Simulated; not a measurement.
# Geometry relaxation of TiZn8Sn7O24 (part 1 of 3)

TiZn8Sn7O24 (defect cell, 40 atoms in the cell), computed with DFT PBE, scalar-relativistic, plane waves, PAW, spin-polarised.

The structure derives from a Materials Project entry. It belongs to a series of runs on one base structure; here: Ti on a Sn site (c), charge +0, atoms relaxed at the host's cell, started again with a moment of 2 μB.

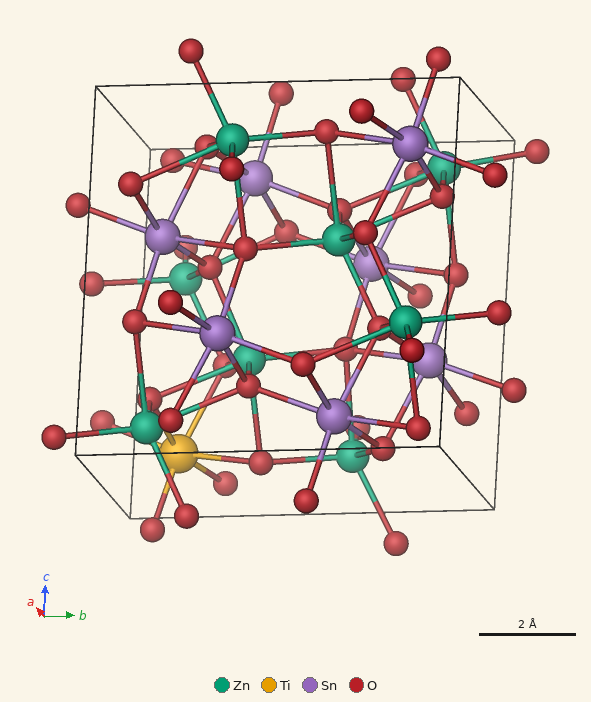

The starting structure (ball-and-stick view of the cell of the calculation, seen at an oblique angle; bonded neighbours outside the cell are drawn too). An atom can appear more than once, as a periodic image.

**Input file**
```yaml
crystal:
  lattice:
    - [5.3716179649, -3.101305078, 4.7593783821]
    - [0.0, 6.202610156, 4.7593783821]
    - [-5.3716179649, -3.101305078, 4.7593783821]
  atoms:
    - { symbol: Zn, position: [0.3616804088, 0.3608398503, 0.3602343305] }
    - { symbol: Zn, position: [0.868059656, 0.3630419925, 0.8679264966] }
    - { symbol: Zn, position: [0.3639443158, 0.8684428374, 0.8665749806] }
    - { symbol: Zn, position: [0.8693294716, 0.8670722129, 0.3624437444] }
    - { symbol: Zn, position: [0.6332859968, 0.6323198659, 0.6317997288] }
    - { symbol: Zn, position: [0.1379169632, 0.6243389604, 0.1308331078] }
    - { symbol: Zn, position: [0.6252902826, 0.1314840581, 0.1365019865] }
    - { symbol: Zn, position: [0.132339468, 0.137109894, 0.6238146768] }
    - { symbol: Ti, position: [0.1487196715, 0.1477830546, 0.1472588375], spin: 2.0 }
    - { symbol: Sn, position: [0.650695111, 0.1508231929, 0.6483323165] }
    - { symbol: Sn, position: [0.1516544888, 0.6488867311, 0.6492106049] }
    - { symbol: Sn, position: [0.6497890209, 0.6497363965, 0.1501865081] }
    - { symbol: Sn, position: [0.8506175172, 0.8497424048, 0.8491591982] }
    - { symbol: Sn, position: [0.3485294524, 0.8540865202, 0.3481679631] }
    - { symbol: Sn, position: [0.8550765261, 0.3487594269, 0.3471011226] }
    - { symbol: Sn, position: [0.3496700313, 0.3476865378, 0.8535848098] }
    - { symbol: O, position: [0.4035793911, 0.2462713121, 0.6058720464] }
    - { symbol: O, position: [0.9270054729, 0.2451261224, 0.1018248736] }
    - { symbol: O, position: [0.403944837, 0.748987994, 0.1024676139] }
    - { symbol: O, position: [0.9067916023, 0.748644165, 0.600971206] }
    - { symbol: O, position: [0.6073486455, 0.4026045916, 0.2456611498] }
    - { symbol: O, position: [0.1039747376, 0.4030434181, 0.7485057522] }
    - { symbol: O, position: [0.6024320191, 0.9059627648, 0.748065396] }
    - { symbol: O, position: [0.1032587229, 0.9260793902, 0.2445701064] }
    - { symbol: O, position: [0.2470854588, 0.6064427684, 0.4020845539] }
    - { symbol: O, position: [0.7495344611, 0.6015532033, 0.9053215366] }
    - { symbol: O, position: [0.2460608062, 0.1023734238, 0.9255082623] }
    - { symbol: O, position: [0.7499720627, 0.1030409372, 0.402502191] }
    - { symbol: O, position: [0.5939567544, 0.7525785529, 0.3961495443] }
    - { symbol: O, position: [0.0957780519, 0.7504194596, 0.8980312138] }
    - { symbol: O, position: [0.5969143935, 0.2502448881, 0.8985654914] }
    - { symbol: O, position: [0.0999744547, 0.2543588847, 0.3913066408] }
    - { symbol: O, position: [0.7535590818, 0.3967273777, 0.5925087996] }
    - { symbol: O, position: [0.2552812088, 0.3918649342, 0.098470064] }
    - { symbol: O, position: [0.7512757247, 0.8986216037, 0.0943177183] }
    - { symbol: O, position: [0.2510953775, 0.8991352013, 0.5954048479] }
    - { symbol: O, position: [0.3976280397, 0.5931103043, 0.7520441628] }
    - { symbol: O, position: [0.9000040308, 0.5960065158, 0.2496295094] }
    - { symbol: O, position: [0.392777713, 0.0989549621, 0.2537786707] }
    - { symbol: O, position: [0.8995207889, 0.0948952706, 0.7498567406] }
  host:
    lattice:
      - [2.6858089824, 1.550652539, 4.7593783821]
      - [-2.6858089824, 1.550652539, 4.7593783821]
      - [0.0, -3.101305078, 4.7593783821]
    atoms:
      - { symbol: Zn, position: [0.3663585566, 0.3663585566, 0.3663585566] }
      - { symbol: Zn, position: [0.6336414434, 0.6336414434, 0.6336414434] }
      - { symbol: Sn, position: [0.1501688644, 0.1501688644, 0.1501688644] }
      - { symbol: Sn, position: [0.8498311356, 0.8498311356, 0.8498311356] }
      - { symbol: O, position: [0.0505505882, 0.4454694455, 0.7597792599] }
      - { symbol: O, position: [0.7597792599, 0.0505505882, 0.4454694455] }
      - { symbol: O, position: [0.4454694455, 0.7597792599, 0.0505505882] }
      - { symbol: O, position: [0.9494494118, 0.5545305545, 0.2402207401] }
      - { symbol: O, position: [0.5545305545, 0.2402207401, 0.9494494118] }
      - { symbol: O, position: [0.2402207401, 0.9494494118, 0.5545305545] }
basis:
  ecutwfc: 420
  xc_grid: 2
kpoints:
  mp_grid: { grid: [2, 2, 2], shift: [0.5, 0.5, 0.5] }
hamiltonian:
  xc: pbe
scf:
  occupations: { method: gaussian, width: 0.01 }
output:
  forces: true
  stress: false
  eigenvalues: true
  populations: true
  charged_corrections:
    defect_position: [0.15016886, 0.15016886, 0.15016886]
    epsilon: [[13.6391, 0.0, 0.0], [0.0, 13.6391, 0.0], [0.0, 0.0, 22.4611]]
  write_density: true
  write_potential: true
  elf: true
  volumetric_format: npy
magnetization:
  spin_polarized: true
relax:
  adjacent_minimum: "off"
  f_tol: 0.025
  max_steps: 45
```

Hardware: 4 threads of Arm Neoverse V1, 24 GiB of memory available, shared host.

Launch command:
```bash
dft run input.yaml --threads 4 --pin off --max-ram 10240MiB --backend cpu --events-out ev --progress --plain --runs-dir out
```

**Output**
```
Engine: dft, aarch64-unknown-linux-gnu
Pseudopotentials: kind: paw
Pseudopotential: Zn, paw, valence charge 12, recommended cutoff 420 eV (normal), Zn.paw
Pseudopotential: Ti, paw, valence charge 12, recommended cutoff 420 eV (normal), Ti.paw
Pseudopotential: Sn, paw, valence charge 14, recommended cutoff 420 eV (normal), Sn.paw
Pseudopotential: O, paw, valence charge 6, recommended cutoff 420 eV (normal), O.paw
Functional definition: PBE
  parameter kappa = 0.804
  parameter beta = 0.06672455060314922
  exchange = pbe_x(kappa = kappa, mu = beta*pi^2/3)
  correlation = pbe_c(beta = beta)
Crystal: 40 atoms, lattice volume = 475.720 Å³
Basis set: ecut = 420 eV, 9237 PW (Γ), exchange–correlation on 108×108×108 points (8 copies of the dense FFT grid, shifted against one another)
Bands: 216, of which v1, the nominal top of the filled ones, is band 175 counted from 1 (174 counted from 0)
Symmetry: 1 space group operations
Space group: P1 (ITA 1), of the structure as read, at distance tolerance 7.8e-5 Å
Magnetic group: BNS 1.1 (UNI 1), of the structure as read, at distance tolerance 7.8e-5 Å
k-points: 4 of 8 (time reversal used)
Non-local potential: Zn, projectors of the file, l = 0: 2, l = 1: 2, l = 2: 3, l = 3: 1
Non-local potential: Ti, projectors of the file, l = 0: 3, l = 1: 2, l = 2: 3, l = 3: 1
Non-local potential: Sn, projectors of the file, l = 0: 2, l = 1: 2, l = 2: 2, l = 3: 2
Non-local potential: O, projectors of the file, l = 0: 2, l = 1: 2, l = 2: 1
PAW form: soft (Blöchl's): semilocal exchange-correlation on the pseudo side does not see the compensation charge
PAW one-centre angular grid: Zn, 590 points (default); XC on 64 Gauss nodes
PAW one-centre angular grid: Ti, 590 points (default); XC on 64 Gauss nodes
PAW one-centre angular grid: Sn, 590 points (default); XC on 64 Gauss nodes
PAW one-centre angular grid: O, 110 points (default); XC on 64 Gauss nodes
Initial density: superposition of atomic densities (chi_scale 0.1, normalization cell, long waves kept (reshape's long-wave potential 0.04 eV rms))
Starting moments: Σ|m| = 2 μB on 1 of 40 sites
Initial wavefunctions: pseudopotential atomic-orbital guess
Functional: x = pbe(κ = 0.804, μ = 0.2195149727645171), c = pbe(β = 0.06672455060314922)
SCF iter   1: F=—  HF=-84850.414010 eV  |F-HF|=—  |Δ(HF+E_count)|=         —  Δρ=4.93e-2 (↑4.68e-2 ↓4.93e-2)  dr2=2.47e1  dr2_m=9.54e-1  M=0.000 μB ∫|m|=1.245 μB  β_m=0.30  ethr=3.10e-3  ⟨swp⟩=6.0  Hψ=7264  notcnv=0  defer=4
Mixer restart at iter 1: flushing history
preconditioner: auto → Resta (q_TF=auto, 2.592 Å⁻¹)  ε∞=4.7  [insulator: Δε(μ)=2.086 eV  Ē_g=16.352 eV  σ=0.010 eV  W_gap=1.00  n_scr=152 (ndim 8)  ℏωp=31.5 eV  f_vac=0.000  D(μ)=0.00/eV (n_scr^D=0)  ε∞_Penn≈4.7]
spin=Collinear: Resta preconditioning applied to the charge; magnetization (m = ρ↑ − ρ↓) channel mixes plain (no charge-response kernel on spin).
SCF iter   2: F=—  HF=-84845.825032 eV  |F-HF|=—  |Δ(HF+E_count)|=    4.59e0  Δρ=3.09e-2 (↑2.92e-2 ↓3.09e-2)  dr2=9.55e0  dr2_m=5.64e-1  M=0.000 μB ∫|m|=1.046 μB  β_m=0.50  ethr=3.10e-3  ⟨swp⟩=2.0  Hψ=2890  notcnv=0  defer=296
SCF iter   3: F=—  HF=-84843.892388 eV  |F-HF|=—  |Δ(HF+E_count)|=    1.93e0  Δρ=1.06e-2 (↑1.06e-2 ↓1.03e-2)  dr2=1.06e0  dr2_m=1.20e-1  M=0.000 μB ∫|m|=0.567 μB  β_m=0.55  ethr=2.73e-3  ⟨swp⟩=3.0  Hψ=3221  notcnv=0  defer=296
SCF iter   4: F=—  HF=-84843.899766 eV  |F-HF|=—  |Δ(HF+E_count)|=   7.38e-3  Δρ=3.67e-3 (↑3.67e-3 ↓3.14e-3)  dr2=8.85e-2  dr2_m=2.19e-2  M=0.000 μB ∫|m|=0.269 μB  β_m=0.75  ethr=3.04e-4  ⟨swp⟩=2.0  Hψ=2586  notcnv=0  defer=296
SCF iter   5: F=—  HF=-84844.003000 eV  |F-HF|=—  |Δ(HF+E_count)|=         —  Δρ=2.20e-3 (↑1.67e-3 ↓2.20e-3)  dr2=2.45e-2  dr2_m=7.96e-3  M=0.000 μB ∫|m|=0.075 μB  β_m=0.75  ethr=2.53e-5  ⟨swp⟩=2.5  Hψ=3432  notcnv=0  defer=296
Mixer restart at iter 5: flushing history
SCF iter   6: F=—  HF=-84844.008635 eV  |F-HF|=—  |Δ(HF+E_count)|=   5.63e-3  Δρ=1.28e-3 (↑1.28e-3 ↓9.73e-4)  dr2=1.58e-2  dr2_m=1.30e-3  M=0.000 μB ∫|m|=0.036 μB  β_m=0.71  ethr=7.00e-6  ⟨swp⟩=2.0  Hψ=2824  notcnv=0  defer=296
SCF iter   7: F=—  HF=-84844.006897 eV  |F-HF|=—  |Δ(HF+E_count)|=   1.74e-3  Δρ=5.64e-4 (↑4.30e-4 ↓5.64e-4)  dr2=2.40e-3  dr2_m=4.70e-4  M=0.000 μB ∫|m|=0.023 μB  β_m=0.74  ethr=4.51e-6  ⟨swp⟩=2.0  Hψ=2756  notcnv=0  defer=296
SCF iter   8: F=—  HF=-84844.007701 eV  |F-HF|=—  |Δ(HF+E_count)|=   8.05e-4  Δρ=3.90e-4 (↑2.93e-4 ↓3.90e-4)  dr2=1.23e-3  dr2_m=9.62e-5  M=0.000 μB ∫|m|=0.010 μB  β_m=0.63  ethr=6.87e-7  ⟨swp⟩=2.0  Hψ=2654  notcnv=0  defer=296
SCF iter   9: F=—  HF=-84844.007812 eV  |F-HF|=—  |Δ(HF+E_count)|=   1.11e-4  Δρ=8.50e-5 (↑6.89e-5 ↓8.50e-5)  dr2=1.20e-4  dr2_m=4.99e-6  M=0.000 μB ∫|m|=0.003 μB  β_m=0.81  ethr=3.52e-7  ⟨swp⟩=2.0  Hψ=2654  notcnv=0  defer=296
SCF iter  10: F=—  HF=-84844.007918 eV  |F-HF|=—  |Δ(HF+E_count)|=   1.06e-4  Δρ=2.11e-5 (↑2.11e-5 ↓2.10e-5)  dr2=1.23e-5  dr2_m=3.28e-9  M=0.000 μB ∫|m|=0.000 μB  β_m=0.84  ethr=3.44e-8  ⟨swp⟩=2.0  Hψ=2960  notcnv=0  defer=296
SCF iter  11: F=-84844.007921 eV  HF=-84844.007923 eV  |F-HF|=2.10e-6  |Δ(HF+E_count)|=   5.06e-6  Δρ=1.50e-5 (↑1.35e-5 ↓1.50e-5)  dr2=3.80e-6  dr2_m=4.70e-8  M=0.000 μB ∫|m|=0.000 μB  ethr=3.51e-9  ⟨swp⟩=15.0  Hψ=15596  notcnv=0
WARN: the starting moments were not kept: the SCF closed with an absolute magnetisation of 3.3e-4 μB, where they sum to 2 μB in size (1 site). That is at most 0.1 of that sum. Measured as dr2_m measures the in/out step, that magnetisation stands 1.3e-8 eV from none, at or under the dr2_threshold of 1.6e-5 eV: it is no larger than a step whose dr2_m would equal this threshold. The system may hold no moment; this SCF shows only that its start led to no more than that. To try another start: raise the starting moments (crystal.atoms[].spin, magnetization.per_species, magnetization.initial_magnetization, or on a non-collinear deck that types none of these the spinor_matrix: blocks that start its atoms; where the total moment is fixed, keep their sum and leave initial_magnetization as it is; typed ones take the place of any that the run laid by itself, positive ones on a crystal's lanthanoids without a Hubbard term where scf.initial_density.shell_occupations: [] is typed) or, if the notice of its spin-set hold's release reads "site moments contracting" or "site moments show no strong build", lengthen the hold (scf.mixing.spin_hold: { on: { confirm: 4 } }). Each may lead to a state that holds a moment. A second SCF, from the converged charge density, with the starting moments and any scf.initial_density.shell_occupations laid on it anew, would have followed, and was not run: the deck does not ask for one (magnetization.retry_lost_moments is false, the default). To let it run, set magnetization.retry_lost_moments: true and run the deck again, where that key's refused combinations let it; where memory then withholds it, that run's warning says so.
SCF 1 converged in 11 iterations: F = -84844.007921 eV  dr2 = 3.80e-6
  greatest PAW one-centre occupation: 0.999 electrons in one spin orbital (limit 2), on the Ti atom at site 8 (counted from 0), in its partial waves of l = 0
relax step   1: F+E_penalty+E_count = -84844.00792062 eV  Δ(F+E_penalty+E_count) = +0.000e0 eV  max|allowed force component| = 2.179e-2 eV/Å  Δτ_max = 0.0000 Å  (11 SCF iters, dr2 threshold 1.56e-5 eV, accepted)
Initial density: handed on by an earlier stage of this run
Starting moments: Σ|m| = 2 μB on 1 of 40 sites; this step starts from the density that it was given
Initial wavefunctions: those handed on with the density
iter 1 solved again at ethr=8.34e-10 eV; its pass at ethr=3.10e-3 eV (dr2=2.92e-6 eV) is discarded
SCF iter   1: F=—  HF=-84844.007923 eV  |F-HF|=—  |Δ(HF+E_count)|=         —  Δρ=1.38e-5 (↑1.35e-5 ↓1.38e-5)  dr2=2.92e-6  dr2_m=5.19e-8  M=0.000 μB ∫|m|=0.000 μB  β_m=0.65  ethr=8.34e-10  ⟨swp⟩=1.0  Hψ=4048  notcnv=0
preconditioner: auto → Resta (q_TF=auto, 2.592 Å⁻¹)  ε∞=5.1  [insulator: Δε(μ)=2.687 eV  Ē_g=15.582 eV  σ=0.010 eV  W_gap=1.00  n_scr=152 (ndim 8)  ℏωp=31.5 eV  f_vac=0.021  D(μ)=0.00/eV (n_scr^D=0)  ε∞_Penn≈5.1]
spin=Collinear: Resta preconditioning applied to the charge; magnetization (m = ρ↑ − ρ↓) channel mixes plain (no charge-response kernel on spin).
SCF iter   2: F=—  HF=-84844.007923 eV  |F-HF|=—  |Δ(HF+E_count)|=   3.81e-7  Δρ=8.98e-6 (↑8.63e-6 ↓8.98e-6)  dr2=1.45e-6  dr2_m=1.60e-8  M=0.000 μB ∫|m|=0.000 μB  β_m=0.40  ethr=8.34e-10  ⟨swp⟩=2.0  Hψ=2750  notcnv=0
SCF iter   3: F=—  HF=-84844.007923 eV  |F-HF|=—  |Δ(HF+E_count)|=   2.13e-7  Δρ=3.96e-6 (↑3.67e-6 ↓3.96e-6)  dr2=3.48e-7  dr2_m=1.32e-8  M=0.000 μB ∫|m|=0.000 μB  β_m=0.70  ethr=4.15e-10  ⟨swp⟩=2.0  Hψ=2508  notcnv=0
SCF iter   4: F=-84844.007923 eV  HF=-84844.007923 eV  |F-HF|=6.20e-8  |Δ(HF+E_count)|=   3.41e-7  Δρ=1.81e-6 (↑1.81e-6 ↓1.78e-6)  dr2=9.70e-8  dr2_m=2.16e-11  M=0.000 μB ∫|m|=0.000 μB  ethr=2.86e-11  ⟨swp⟩=7.0  Hψ=11958  notcnv=0
the starting moments were not kept: the SCF closed with an absolute magnetisation of 6.3e-6 μB, where they sum to 2 μB in size (1 site). That is at most 0.1 of that sum. Measured as dr2_m measures the in/out step, that magnetisation stands 4.5e-12 eV from none, at or under the dr2_threshold of 1.0e-7 eV: it is no larger than a step whose dr2_m would equal this threshold.
SCF 2 converged in 4 iterations: F = -84844.007923 eV  dr2 = 9.70e-8
relax step   2: F+E_penalty+E_count = -84844.00792300 eV  Δ(F+E_penalty+E_count) = -2.383e-6 eV  max|allowed force component| = 2.187e-2 eV/Å  Δτ_max = 0.0000 Å  (4 SCF iters, accepted)
```

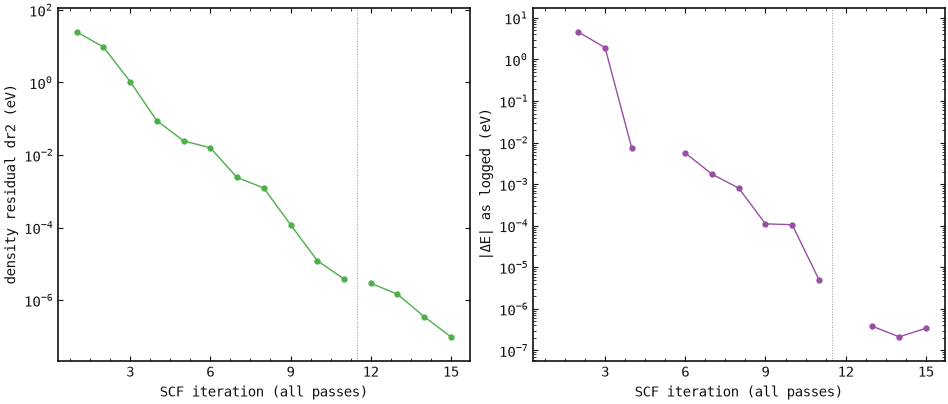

Convergence of the self-consistent field: density residual dr2 and size of the energy change against the SCF iteration. The dotted lines part the SCF passes of the relaxation: geometry steps, rejected trials and re-solves on a re-selected basis. The passes take 11 and 4 iterations.

```
SCF converged after 4 iterations
Magnetization: 0.0000 μB (175.0000 up, 175.0000 down)
Absolute magnetization: 0.0000 μB (∫|ρ↑−ρ↓|, with the PAW one-centre terms)
Spin contamination: 0.0000 ħ² per cell (⟨S²⟩ above its minimum at these occupations)
Per-site moments (μB) at R_I (Å): [(-6.17997584648452e-9, 0.8693855163348762), (-2.7254194285159553e-9, 0.8464608659585138), (-3.9617414437886855e-9, 0.846440087339911), (-2.3730224323766855e-9, 0.8465651498087466), (-8.623442060987891e-10, 0.8462354497069368), (1.0618426982682076e-9, 0.8299796449080531), (2.1314973917327983e-10, 0.8300580642155951), (3.6753610935592222e-9, 0.8299296129546823), (-2.678157138525039e-7, 0.7827501125724431), (-3.318646970740528e-9, 0.8536400634263746), (-3.4706081227099737e-9, 0.853644117211571), (-3.461275971092521e-9, 0.853701186754531), (-2.842805732258721e-9, 0.8558655483710902), (-2.552555130132694e-8, 0.8470707068005042), (-2.5379435215280185e-8, 0.847141532023638), (-2.476496890707605e-8, 0.8470750856035675), (-3.3994103620687846e-8, 0.8536400634263746), (7.091094111882665e-7, 0.7827967662285155), (-3.4368884371376776e-8, 0.846440087339911), (-1.0147866564600493e-8, 0.8512408624056765), (-2.488623494007686e-8, 0.853701186754531), (-3.921161883558447e-8, 0.8464608659585138), (-4.28344376997941e-9, 0.8512610692770101), (7.106018443084291e-7, 0.7827501125724431), (-2.9178762519877982e-8, 0.853644117211571), (-2.0022835194638917e-8, 0.8512805465200853), (7.027200363504928e-7, 0.7828834776499758), (-3.282452355049921e-8, 0.8465651498087466), (-1.0992289269817471e-8, 0.8464022905440209), (3.2558043097609445e-10, 0.8476974914638707), (-2.0015187405258775e-8, 0.845560152103584), (1.5480238003632685e-7, 0.8299296129546823), (-8.086754432130518e-9, 0.8462354497069368), (1.5788587277900752e-7, 0.8299796449080531), (-6.809696403555432e-9, 0.8477647234463896), (-1.56695628712681e-8, 0.8456779197456745), (-2.5614601020784726e-8, 0.8463387580806953), (-2.4869272922115605e-8, 0.8455194089338719), (1.5041643892039544e-7, 0.8300580642155951), (-5.349228818553955e-9, 0.847736989653195)]
Free energy (F): -84844.007923 eV
Harris-Foulkes:  -84844.007923 eV  (|F-HF|=6.20e-8)
Internal energy: -84844.007923 eV  (E = F + TS)
E sigma→0 (E₀):  -84844.007923 eV
Fermi energy:    9.401742 eV
```

The PBE relaxation behind this (40 atoms in its input) needed 2.4 min of wall time on 4 threads of Arm Neoverse V1. The machine was shared, so the time is rough. The program was a development build.
